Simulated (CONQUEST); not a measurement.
## Energy of Os along an even scaling of the cell

System: Os (4 atoms in the cell).
Method: Kohn-Sham DFT of a periodic cell, PBE, PseudoDojo NC PBE, no spin polarisation (CONQUEST 1.3).

The 7 runs differ only in the geometry, by an even scaling of the cell at fixed fractional positions. The structure derives from an entry of the Crystallography Open Database.

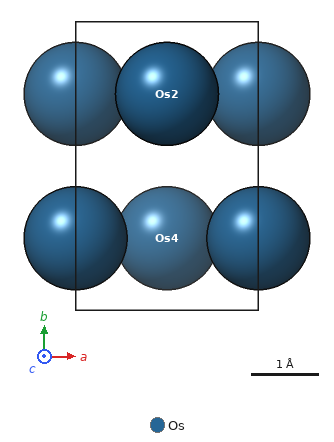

Figure 1. The structure of run 4 (spheres-only view of the cell of the calculation, along the c axis; atoms are numbered from 1 in the order of the input).

### Input of run 4
```
IO.Title Os
IO.Coordinates coords.dat
IO.FractionalAtomicCoords T
IO.Iprint 2
IO.Iprint_init 1
General.NumberOfSpecies 1
General.PseudopotentialType hamann
AtomMove.TypeOfRun static
AtomMove.FullStress T
Grid.PointsAlongX 32
Grid.PointsAlongY 48
Grid.PointsAlongZ 48
DM.SolutionMethod diagon
Diag.MPMesh T
Diag.GammaCentred T
Diag.MPMeshX 10
Diag.MPMeshY 6
Diag.MPMeshZ 6
Diag.kT 0.00183747
minE.SCTolerance 1e-6
SC.MaxIters 100
IO.AtomChargeOutput T
%block ChemicalSpeciesLabel
1 190.200 Os
%endblock
```

Command:
```bash
OMP_NUM_THREADS=1 Conquest
```

Lattice vectors (Å) and fractional positions of run 4:
```
   2.734100    0.000000    0.000000
   0.000000    4.319700    0.000000
   0.000000    0.000000    4.735600
Os  0.000000  0.750000  0.333333
Os  0.500000  0.750000  0.833333
Os  0.000000  0.250000  0.666667
Os  0.500000  0.250000  0.166667
```

Run 2 has the same physical settings and fractional positions; its lattice vectors (Å) are:
```
   2.697148    0.000000    0.000000
   0.000000    4.261319    0.000000
   0.000000    0.000000    4.671598
```

### Results, with one run withheld

```csv
run,volume per atom (Å³),"free energy per atom, from the lowest run given (meV)",pressure (GPa)
1,13.143,183.28,48.96
2,13.423,?,?
3,13.703,55.67,25.01
4,13.982,20.94,14.66
5,14.262,3.05,5.83
6,14.542,0.00,−2.35
7,14.821,10.07,−9.26
```

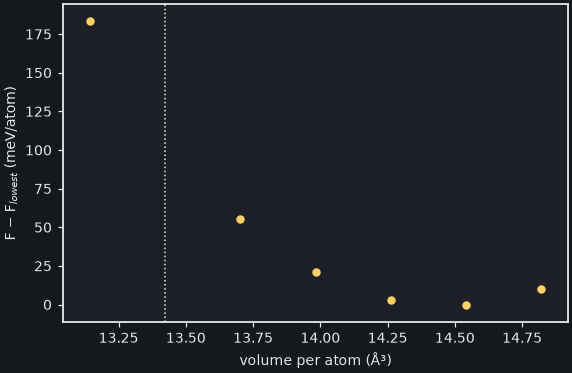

Figure 2. Free energy per atom of the runs given; the dotted line marks run 2.

What should run 2 give?

A cubic polynomial in V^(−2/3) (the Birch–Murnaghan form), fitted to the 6 runs given, misses them by at most 0.11 meV per atom. With x = V^(−2/3) − 0.17169 Å⁻², it reads F = 14.689 + 9499.4 x + 1.4876e+06 x² + 3.6636e+06 x³ (meV per atom). At run 2 it gives 108.95 meV per atom, and the run itself gives 108.99. The slope of the fit gives a pressure −dF/dV of 36.30 GPa there, and the run prints 36.25 GPa. The two needn't agree exactly: the fit is approximate, and the printed stress is taken on a finite basis. The fit has its minimum at 14.463 Å³ per atom, where V d²F/dV² gives 406 GPa. Cell shape and fractional positions are held, so this is the stiffness under even scaling; the relaxed bulk modulus wasn't computed.

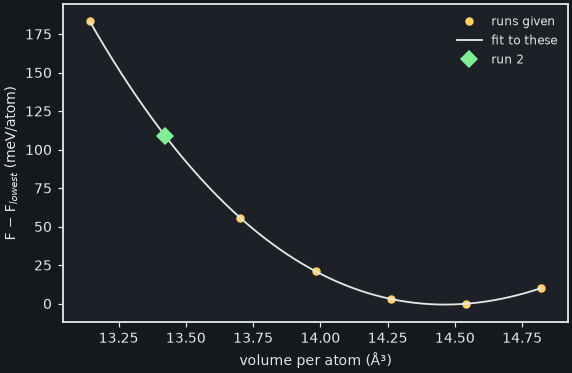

Figure 3. The fit and the withheld run.

### Some lines of the output (run 2)
```
[...]
          DFT Total Energy                 :      -404.680998995455639 Ha
          Free Energy (E-TS)               :      -404.695349707004027 Ha
          DFT Total Energy                 :      -404.693891105500938 Ha
          Free Energy (E-TS)               :      -404.694947232756647 Ha
          DFT Total Energy                 :      -404.694207307832414 Ha
          Free Energy (E-TS)               :      -404.694955449248880 Ha
          DFT Total Energy                 :      -404.694210386796271 Ha
          Free Energy (E-TS)               :      -404.694955267594594 Ha
          DFT Total Energy                 :      -404.694210288415661 Ha
          Free Energy (E-TS)               :      -404.694954839142838 Ha
          DFT Total Energy                 :      -404.694209983161500 Ha
      | Free Energy as E-TS      =      -404.694954839142838 Ha
      |* DFT total energy        =      -404.694209983161500 Ha
    force: Average pressure:     36.25090142 GPa
```

Notes: Spin–orbit coupling is left out, which matters for Os. With a small basis of atomic orbitals these values can differ much from converged plane-wave results.

Timing: 6 timed runs behind this (PBE equation of state) took 2.3 to 2.6 min of wall time each (median 2.3 min), on one thread of AMD EPYC 7B13 (Zen 3). The hosts were shared with other jobs, which can slow a run.
